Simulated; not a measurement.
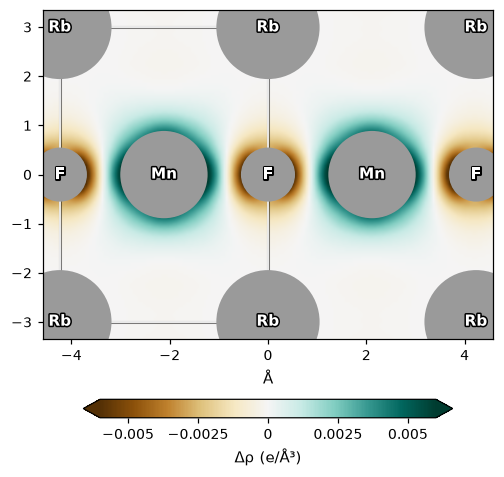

RbMnF$_{3}$: difference of two self-consistent densities at the same geometry, ρ(PBE) − ρ(PBE+U), on the (011) plane of the conventional cell. Grey discs cover the cores, where the PAW densities can't be compared. Cores are masked to 1.0 Å (Rb), 0.9 Å (Mn) and 0.6 Å (F).

Space group Pm-3m; spin-polarised. The cell comes from a database of computed structures, not from a measurement.

Both runs: unnamed code, scalar-relativistic, plane waves and PAW, same cutoff, k-points and PAW files (made with PBE). Effective U: 3.9 eV on Mn d.

Question: How does the change of level move the electrons?

Answer: Against PBE+U, and outside the masked cores, the largest gain lies at the edge of the masked core of Mn, and the largest loss lies at the edge of the masked core of F.
- Bader charges are Rb +0.89, Mn +1.62 and F −0.83 e with PBE+U and Rb +0.89, Mn +1.57 and F −0.82 e with PBE.
- At this volume the pressure is 4 GPa with PBE+U and 3 GPa with PBE.
- The gap on the mesh is 2.93 eV with PBE+U and 1.58 eV with PBE.
- The integrated |spin density| goes from 5.0 to 5.0 μB in the cell of the calculation.

Cost: of two timed runs behind this (inputs of 5 atoms), the shorter took 34 s of wall time and the longer 36 s, on 2 threads of Arm Neoverse N1. Launch command: `dft run input.yaml --threads 2 --pin off --max-ram 4096MiB --backend cpu --events-out ev --progress --plain --runs-dir out`. The hosts were shared, and the program was a development build.
